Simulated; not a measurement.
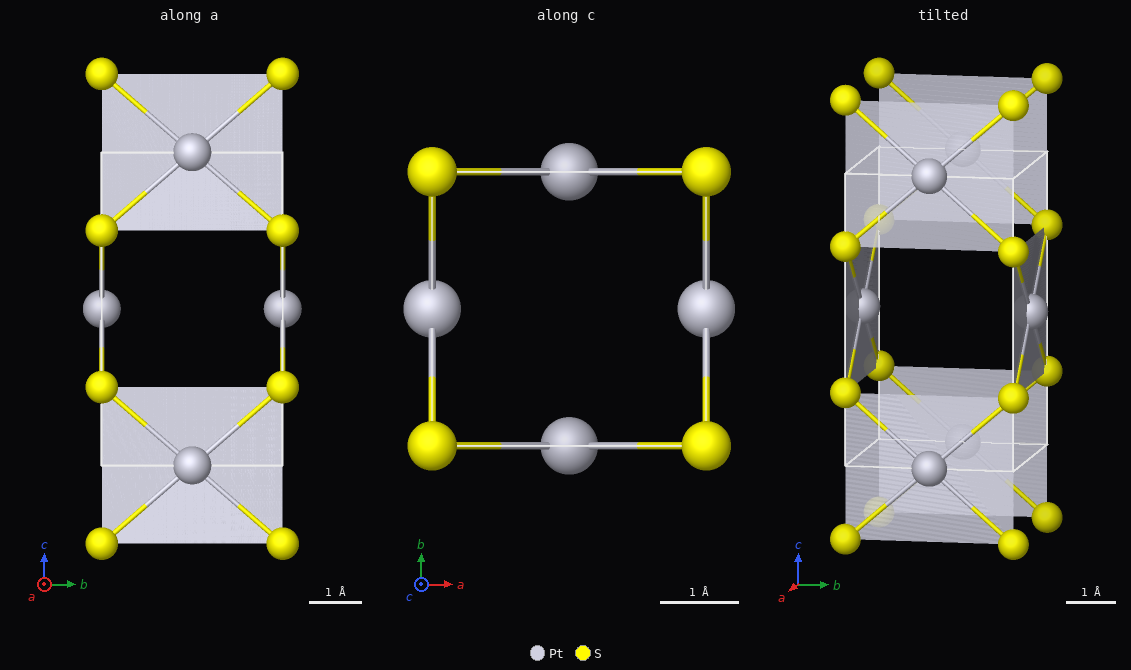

Polyhedral drawing of the structure, looking along the a axis, along the c axis and slightly off an axis. The conventional unit cell is drawn as a box. Some neighbours outside the box are added. Cell: a = 3.532 Å, b = 3.532 Å, c = 6.112 Å, α = 90.00°, β = 90.00°, γ = 90.00°.

This is PtS. Its lattice is primitive tetragonal, its space group P4_2/mmc (No. 131). Counting shared atoms by their share gives 2 Pt, 2 S, or 4 atoms. The polyhedra are PtS4 squares; they share corners and edges. Around each Pt lie four S in a distorted square planar arrangement at about 2.3 Å. Around each S lie four Pt in a distorted tetrahedral arrangement at about 2.3 Å. The bonds build a three-dimensional framework.

The cell started as a structure listed in the Materials Project. The geometry was optimised with the program, DFT PBE, scalar-relativistic, plane waves, PAW.

Cost: the PBE cell relaxation behind this (4 atoms in its input) took 34 s (wall time) on one thread of Arm Neoverse V1, with a peak memory of 0.41 GiB. The host was shared, so the time is rough. The program was a development build.
